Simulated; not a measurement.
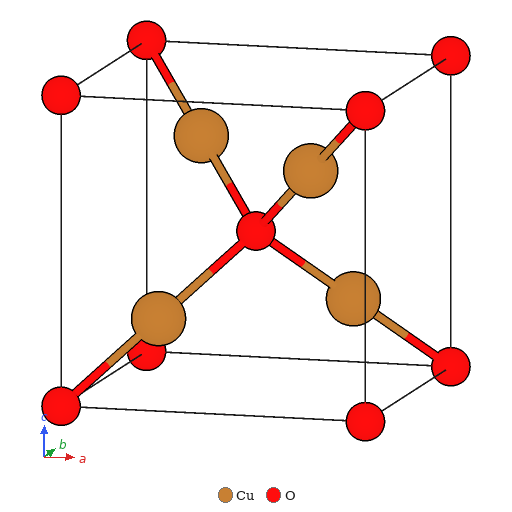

System: Cu₂O, space group Pn-3m (No. 224). The picture shows the cell.

The given structure:
```xyz
6
Lattice="4.2224 0.0000 0.0000 0.0000 4.2224 0.0000 0.0000 0.0000 4.2224" Properties=species:S:1:pos:R:3 pbc="T T T"
Cu    1.0556    1.0556    1.0556
Cu    1.0556    3.1668    3.1668
Cu    3.1668    3.1668    1.0556
Cu    3.1668    1.0556    3.1668
O     0.0000    0.0000    0.0000
O     2.1112    2.1112    2.1112
```

Displacement pattern for amplitude 1 (x, y, z for each atom, in the order of the cell):
```
atom      x      y      z
 Cu1  -0.11  -0.13  -0.11
 Cu2   0.11  -0.13  -0.11
 Cu3  -0.11  -0.13   0.11
 Cu4   0.11  -0.13   0.11
  O5   0.00   1.00   0.00
  O6   0.00   1.00   0.00
```

Method: a normal mode of the cell frozen into a crystal at growing amplitude, by plane-wave density functional theory with PAW datasets, free energies less that of the undisturbed cell; scalar-relativistic. Level: PBEsol, no spin polarisation.

wave cutoff 420 eV; k mesh 8×8×8; occupations Gaussian; smearing width 0.05 eV; k shift (0, 0, 0) (mesh steps); start relaxed.

The points at mode amplitude −0.225, −0.075, 0.15 and 0.3 follow from computed ones by symmetry.

Describe the result: the energy change against mode amplitude. The mode amplitude takes the values −0.3000, −0.2250, −0.1500, −0.0750, 0.0000, 0.0375, 0.0750, 0.1125, 0.1500, 0.1875, 0.2250, 0.2625, 0.3000 Å.

The energy rises on both sides of the starting structure, which is therefore the lowest of these points. The energy change is 2913.5 meV/cell at mode amplitude −0.3000 Å and 2913.5 meV/cell at 0.3000 Å; the lowest computed point is at mode amplitude 0.0000 Å (0.0 meV/cell), in a single well. The harmonic force constant k (E = k x²/2 near the start) is 65.1 eV/Å². The phonon wavenumber is 652 cm⁻¹.

| mode amplitude, largest move (Å) | energy change (meV/cell) |
| --- | --- |
| −0.3000 | 2913.5 |
| −0.2250 | 1645.1 |
| −0.1500 | 732.2 |
| −0.0750 | 183.1 |
| 0.0000 | 0.0 |
| 0.0375 | 45.8 |
| 0.0750 | 183.1 |
| 0.1125 | 412.0 |
| 0.1500 | 732.2 |
| 0.1875 | 1143.5 |
| 0.2250 | 1645.1 |
| 0.2625 | 2235.8 |
| 0.3000 | 2913.5 |

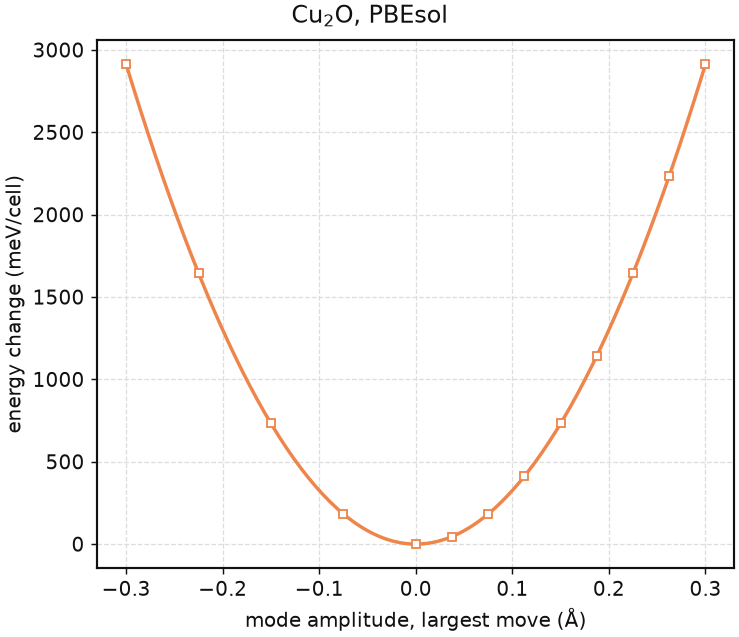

Run times: 9 of the runs behind this (PBEsol single point; inputs of 6 atoms) took 8.2 to 16 s of wall time each (median 15 s), on 1 to 2 threads of Arm Neoverse V1 or virtual AMD Turin (Zen 5). Launch command of the longest: `dft run input.yaml --threads 2 --pin off --max-ram 5120MiB --backend cpu --events-out ev --progress --plain --runs-dir out`. The hosts were shared with other jobs. The program was a development build.
